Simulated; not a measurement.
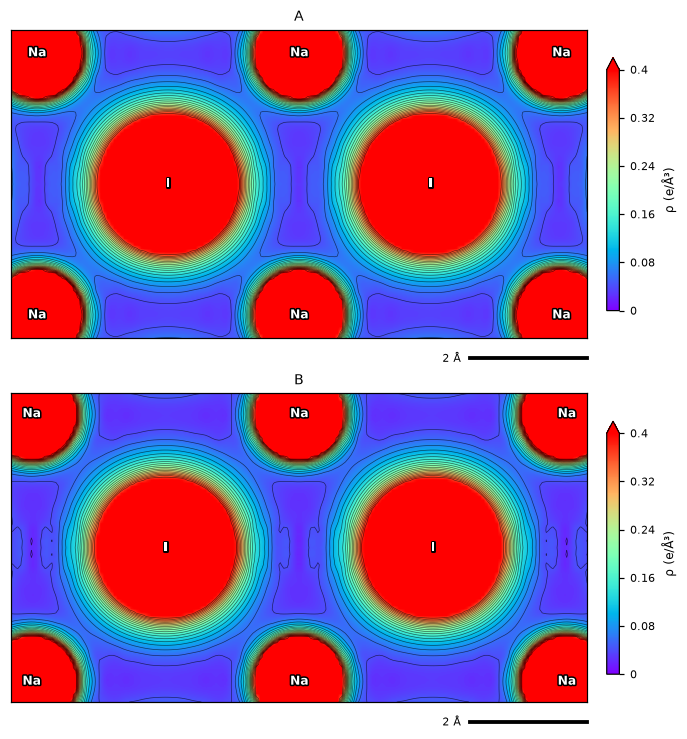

NaI. The valence charge density (pseudo) of two cells that differ in size, on the (101) plane of each (indices in the axes of the calculation cell), at one length scale and on one colour scale: B has 33.8 Å³ an atom and A 31.8.

Space group Fm-3m.

Method: DFT r2SCAN, scalar-relativistic, plane waves, PAW.

In a PAW calculation such maps are meaningful between the atoms, not at the nuclei.

The larger cell:

```cif
data_structure
_symmetry_space_group_name_H-M 'P 1'
_symmetry_Int_Tables_number 1
_cell_length_a 4.5727
_cell_length_b 4.5727
_cell_length_c 4.5727
_cell_angle_alpha 60.000
_cell_angle_beta 60.000
_cell_angle_gamma 60.000
_cell_volume 67.61
loop_
_atom_site_label
_atom_site_type_symbol
_atom_site_fract_x
_atom_site_fract_y
_atom_site_fract_z
_atom_site_occupancy
Na1 Na 0.00000 0.00000 0.00000 1
I1 I 0.50000 0.50000 0.50000 1
```

The smaller cell: a = 4.479 Å, b = 4.479 Å, c = 4.479 Å, α = 60.00°, β = 60.00°, γ = 60.00°.

Q: What does the compression do to the bonding and the properties?

A: From the larger cell to the smaller, the shortest Na–I contact goes from 3.23 to 3.17 Å, and the density at its midpoint from 0.13 to 0.14 e/Å³; the pressure goes from 0.0 to 1.2 GPa; the Kohn–Sham gap goes from 4.4 eV to 4.6 eV.

Cost: of two timed runs behind this (r2SCAN single point; inputs of 2 atoms), the shorter took 11 s of wall time and the longer 44 s, on one thread of Intel Xeon at 2.5 GHz (Skylake/Cascade Lake). Launch command: `dft run input.yaml --threads 1 --pin off --max-ram 2560MiB --backend cpu --events-out ev --progress --plain --runs-dir out`. The hosts were shared, so the times are rough. The program was a development build.
